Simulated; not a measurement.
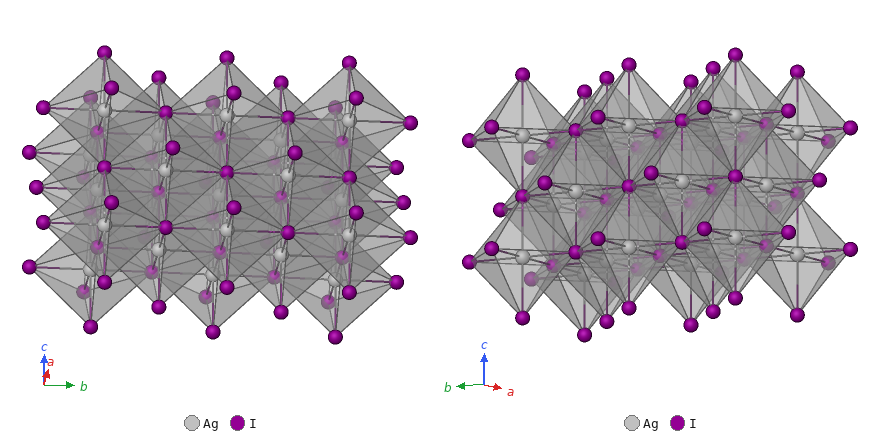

Polyhedra are drawn about Ag (bonds: Ag–I below 3.5 Å); other atoms are plain spheres. Two views of the same piece.

AgI (space group Fm-3m, No. 225): the geometry relaxed with the program, DFT, HSE06, plane waves, PAW.

Q: What figure surrounds each Ag atom, and what does it share with the other drawn polyhedra?

A: Ag: AgI6 octahedron, sharing corners with six neighbours and edges with twelve neighbours.

Q: How do these polyhedra hang together as a whole?

A: They form a three-dimensional framework of corner- and edge-sharing octahedra.

Q: How far apart are the centres of linked polyhedra?

A: Centre to centre across a shared corner: 6.17 Å; across a shared edge: 4.36 Å.

Cost: the HSE06 relaxation behind this (2 atoms in its input) needed 53 s of wall time on 2 threads of Arm Neoverse N1, with a peak memory of 0.91 GiB. The host was shared, and the program was a development build.
